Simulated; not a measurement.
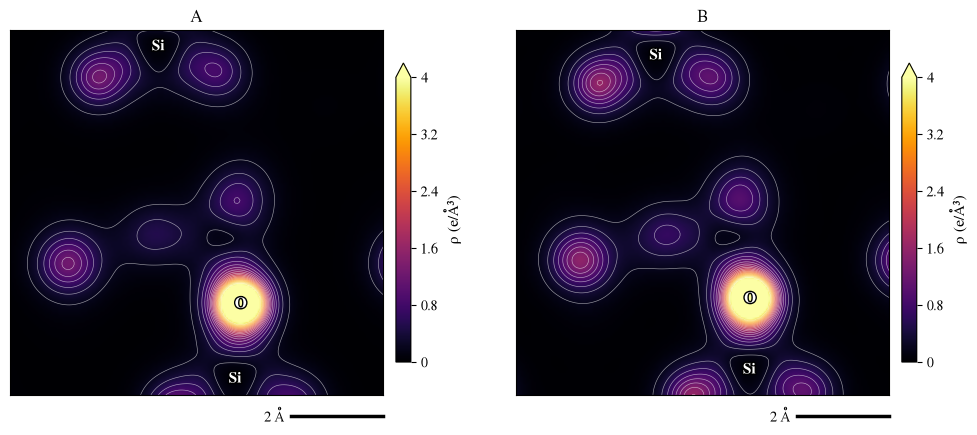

SiO₂. The valence electron density of two cells that differ in size and shape, on the (111) plane of each (indices in the axes of the calculation cell), at one length scale and on one colour scale; one has 11.9 and the other 13.9 Å³ an atom.

Space group P6₂22.

Method: DFT PBE, scalar-relativistic, plane waves, PAW.

Core electrons are frozen (PAW), and the valence fields are smoothed inside the atomic spheres.

The larger cell:

```cif
data_structure
_symmetry_space_group_name_H-M 'P 1'
_symmetry_Int_Tables_number 1
_cell_length_a 5.3091
_cell_length_b 5.3091
_cell_length_c 5.1379
_cell_angle_alpha 90.000
_cell_angle_beta 90.000
_cell_angle_gamma 120.000
_cell_volume 125.42
loop_
_atom_site_label
_atom_site_type_symbol
_atom_site_fract_x
_atom_site_fract_y
_atom_site_fract_z
_atom_site_occupancy
Si1 Si 0.50000 0.00000 0.00000 1
Si2 Si 0.50000 0.50000 0.33333 1
Si3 Si 0.00000 0.50000 0.66667 1
O1 O 0.41593 0.20796 0.16667 1
O2 O 0.20796 0.41593 0.50000 1
O3 O 0.79204 0.20796 0.83333 1
O4 O 0.58407 0.79204 0.16667 1
O5 O 0.79204 0.58407 0.50000 1
O6 O 0.20796 0.79204 0.83333 1
```

The smaller cell: a = 4.901 Å, b = 4.901 Å, c = 5.138 Å, α = 90.00°, β = 90.00°, γ = 120.00°.

### Which panel shows the smaller cell, and what does the compression change?

Panel B is the smaller cell, by 15 % in volume. From the larger cell to the smaller, the shortest Si–O contact goes from 1.63 to 1.54 Å, and the density at its midpoint from 1.2 to 1.5 e/Å³; the pressure goes from −0.3 to 40 GPa; the Kohn–Sham gap goes from 5.4 eV to 6.3 eV.

Run times: of two timed runs behind this (PBE single point; inputs of 9 atoms), the shorter needed 3 s of wall time and the longer 3.5 s, on 2 threads of Intel Xeon at 2.6 GHz (Ice Lake). Launch command: `dft run input.yaml --threads 2 --pin off --max-ram 5120MiB --backend cpu --events-out ev --progress --plain --runs-dir out`. The hosts were shared, and the program was a development build.
